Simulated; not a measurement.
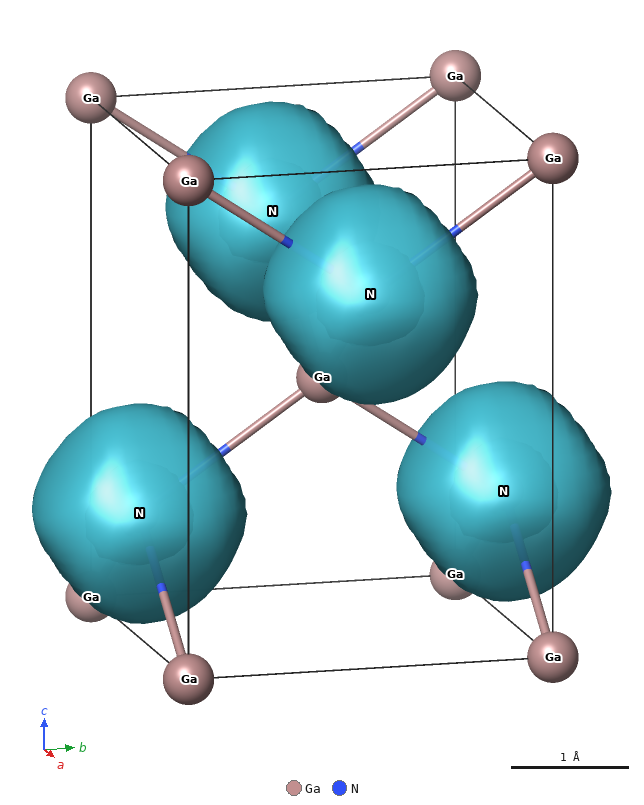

GaN. Isosurface of the ELF at 0.7 (cyan), seen slightly off an axis. Only the valence region is drawn (cores and ρ < 0.01 e/Å³ removed). Sticks mark near contacts.

Space group I-4m2; a cell that goes back to a database of computed crystals (as listed there, or changed since), not necessarily the ambient phase.

All numbers below come from an electronic-structure code, DFT r2SCAN, scalar-relativistic, plane waves, PAW.

```
Ga N
1.0
     2.28437   -2.28437    0.00000
     2.28437    2.28437    0.00000
     0.00000    0.00000    4.38600
Ga N
2 2
Direct
  0.00000 0.00000 0.00000
  0.50000 0.50000 0.50000
  0.50000 0.00000 0.25000
  0.00000 0.50000 0.75000
```

Q: Where are the electrons localised?

A: The surface consists of two regions wrapped around N (the valence shell of each), counted in one cell of 4 atoms. Any copies at cell faces, edges or corners count once. Along the contacts the grid gives the following. Ga–N (1.95 Å): the ELF peaks at about 0.85 in the valence shell of N, 0.7 Å from its nucleus, and is about 0.50 at the midpoint.

Q: Does the calculation give a band gap?

A: It is gapped, with a Kohn–Sham gap of 2.0 eV on the k-point mesh (the band edges may lie off the mesh, which would make the gap smaller).

Time and hardware: the r2SCAN single point behind this (2 atoms in its input) took 8.2 s of wall time on one thread of Intel Xeon Platinum 8488C (Sapphire Rapids), with a peak memory of 0.46 GiB. The command was `dft run input.yaml --threads 1 --pin off --max-ram 2560MiB --backend cpu --events-out ev --progress --plain --runs-dir out`. The host was shared, and the program was a development build.
